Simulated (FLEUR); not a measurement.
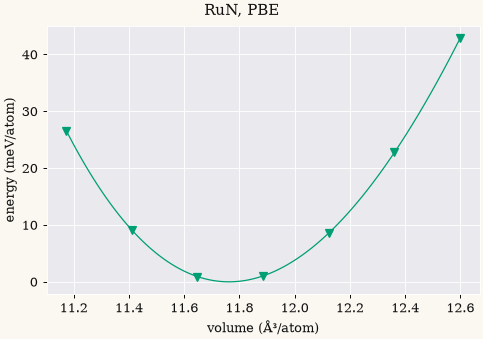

The plot gives the computed energy against volume for RuN, space group F-43m (No. 216).

Starting cell:
```
CELL_PARAMETERS angstrom
0.00000 2.28214 2.28214
2.28214 0.00000 2.28214
2.28214 2.28214 0.00000
ATOMIC_POSITIONS crystal
Ru 0.00000 0.00000 0.00000
N 0.25000 0.25000 0.25000
```

Computed with FLEUR MaX-R8.1 (later development tree): all-electron LAPW DFT, no spin polarisation; energies at scaled volumes of the given cell, shape and fractions fixed, counted from the fit's minimum, third-order Birch-Murnaghan fit. Level: PBE.

| setting | value |
| --- | --- |
| k mesh | 10×10×10 |
| occupations | Fermi–Dirac |
| smearing width | 0.05 eV |
| potentials | all electron |
| program settings | basis FLAPW, kmax 5.45 1/bohr |

This calculation gives: equilibrium volume 11.76 Å³/atom and bulk modulus 262 GPa.

Now Ru is replaced by Al on all its sites, which gives AlN in the same structure. What happens?

The equilibrium volume falls from 11.76 to 10.67 Å³/atom (−9.3 %) and the bulk modulus falls from 262 to 192 GPa (−27 %).

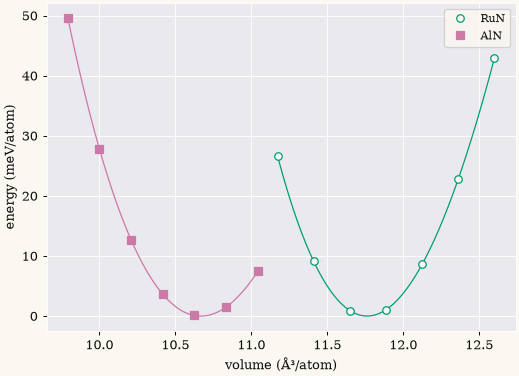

The two results together.

V0 and the bulk modulus come from third-order Birch–Murnaghan fits.
